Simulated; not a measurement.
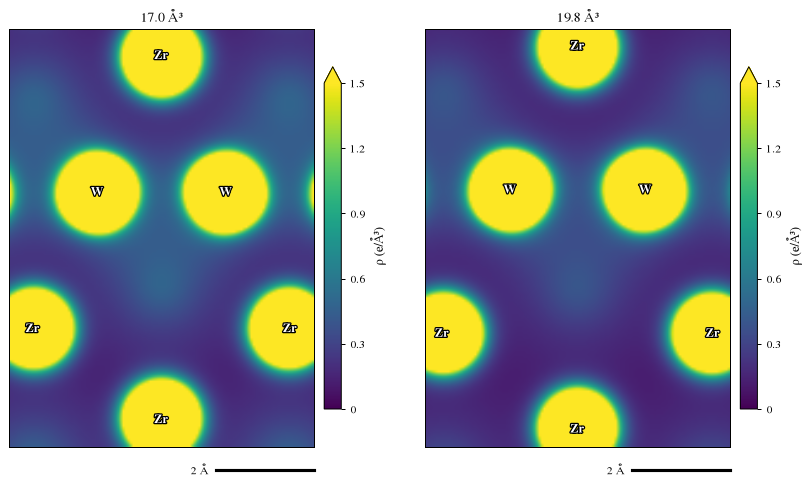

ZrW$_{2}$. The valence pseudo-density of cells scaled evenly to different volumes (given per atom above each panel), on the (11̄0) plane of each (indices in the axes of the cell below), at one length scale and on one colour scale.

The calculation used an electronic-structure code, DFT PBE, scalar-relativistic, plane waves, PAW.

In a PAW calculation such maps are meaningful between the atoms, not at the nuclei.

The largest cell:

```xyz
6
Lattice="0.0000 3.9021 3.9021 3.9021 0.0000 3.9021 3.9021 3.9021 0.0000" Properties=species:S:1:pos:R:3 pbc="T T T"
Zr    0.0000    0.0000    0.0000
Zr    1.9511    1.9511    1.9511
W     4.8776    4.8776    4.8776
W     4.8776    2.9266    2.9266
W     2.9266    2.9266    4.8776
W     2.9266    4.8776    2.9266
```

| volume (Å³/atom) | W–W contact in the plane (Å) | ρ at its midpoint (e/Å³) | pressure (GPa) | 
| --- | --- | --- | --- |
| 17.00 | 2.622 | 0.489 | 24.1 | 
| 17.56 | 2.651 | ? | ? | 
| 19.80 | 2.759 | 0.403 | −11.1 | 

What values belong in the row with question marks?

Over the known rows ln ρ falls by 1.41 per Å of W–W distance (the line through the two), which gives 0.469 e/Å³ at 2.651 Å; the calculation gives 0.469 e/Å³. For the pressure, a straight line in volume between the neighbouring rows gives 17.1 GPa; the calculation gives 14.8, lower because pressure rises ever faster on compression.

Timing: 3 timed runs behind this (PBE single point; inputs of 6 atoms) took 10 to 12 s of wall time each, on one thread of Arm Neoverse V1. Launch command: `dft run input.yaml --threads 1 --pin off --max-ram 2560MiB --backend cpu --events-out ev --progress --plain --runs-dir out`. The hosts were shared, so the times are rough. The program was a development build.
